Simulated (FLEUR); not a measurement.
System: RbAu (space group Pm-3m).

Calculation (FLEUR MaX-R8.1 (later development tree)): all-electron LAPW DFT, no spin polarisation; energies at scaled volumes of the given cell, shape and fractions fixed, counted from the fit's minimum, third-order Birch-Murnaghan fit. All runs: no spin polarisation.

k mesh 7×7×7; occupations Fermi–Dirac; smearing width 0.05 eV; potentials all electron.

What does the calculation give for the energy against volume, with one curve for each functional? The cases: r2SCAN; PBEsol.

The fitted equilibrium volumes, smallest first, are PBEsol 32.519, r2SCAN 34.528 Å³/atom. The fitted bulk moduli, smallest first, are r2SCAN 14.5, PBEsol 16.2 GPa.

r2SCAN:
```
volume (Å³/atom)  energy (meV/atom)
           32.35               7.34
           33.03               3.14
           34.41               0.15
           35.79               1.77
           36.47               4.40
```

PBEsol:
```
volume (Å³/atom)  energy (meV/atom)
           32.35               0.05
           33.03               0.40
           33.72               2.10
           34.41               4.98
           35.10               8.90
           35.79              13.75
           36.47              19.41
```

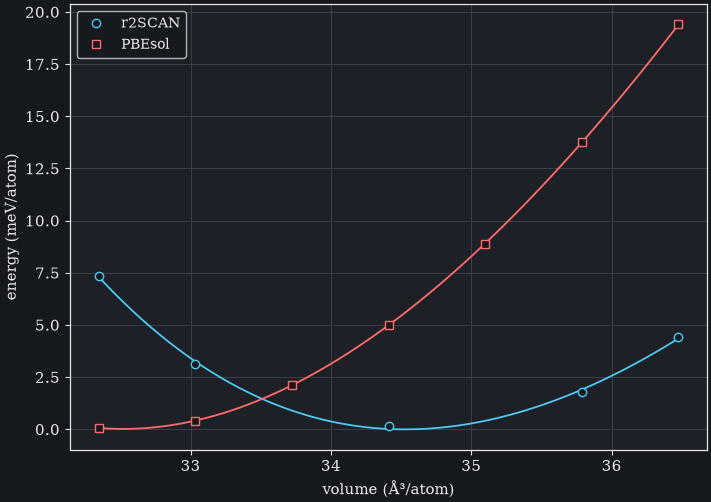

Note: spin-orbit coupling left out, heavy elements.
